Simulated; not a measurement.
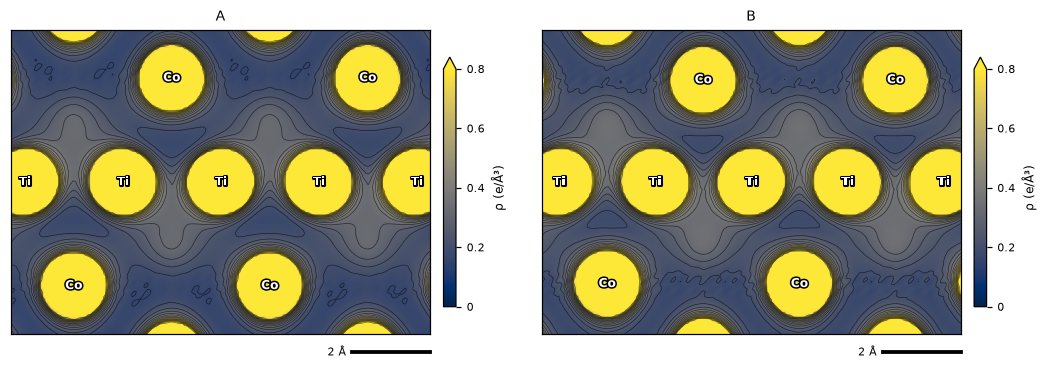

Ti₂Co. The valence electron density of two cells that differ in size, on the (101̄) plane of each (indices in the axes of the calculation cell), at one length scale and on one colour scale: A has 15.0 Å³ an atom and B 14.2.

Space group Fd-3m; spin-polarised.

Level of theory: DFT PBEsol, scalar-relativistic, plane waves, PAW.

Core electrons are frozen (PAW), and the valence fields are smoothed inside the atomic spheres.

The larger cell:

```yaml
crystal:
  lattice:
    - [0.00000, 3.55795, 3.55795]
    - [3.55795, 0.00000, 3.55795]
    - [3.55795, 3.55795, 0.00000]
  atoms:
    - { symbol: Ti, position: [0.12500, 0.12500, 0.12500] }
    - { symbol: Ti, position: [0.62500, 0.12500, 0.12500] }
    - { symbol: Ti, position: [0.12500, 0.12500, 0.62500] }
    - { symbol: Ti, position: [0.12500, 0.62500, 0.12500] }
    - { symbol: Co, position: [0.50000, 0.50000, 0.50000] }
    - { symbol: Co, position: [0.75000, 0.75000, 0.75000] }
```

The smaller cell: a = 4.935 Å, b = 4.935 Å, c = 4.935 Å, α = 60.00°, β = 60.00°, γ = 60.00°.

Question: What changes from the larger cell to the smaller?

Answer: From the larger cell to the smaller, the shortest Ti–Co contact goes from 2.95 to 2.89 Å, and the density at its midpoint from 0.19 to 0.21 e/Å³; Ti–Ti goes from 2.52 to 2.47 Å, and the density at its midpoint from 0.32 to 0.34 e/Å³; the pressure goes from −6 to 0.0 GPa; the largest moment (Co) goes from 1.2 to 1.0 μB.

Timing: of two timed runs behind this (inputs of 6 atoms), the shorter took 25 s of wall time and the longer 63 s, on one thread of Intel Xeon 6975P-C (Granite Rapids). Among them: PBEsol single point, 25 s. Launch command: `dft run input.yaml --threads 1 --pin off --max-ram 2560MiB --backend cpu --events-out ev --progress --plain --runs-dir out`. The hosts were shared with other jobs. The program was a development build.
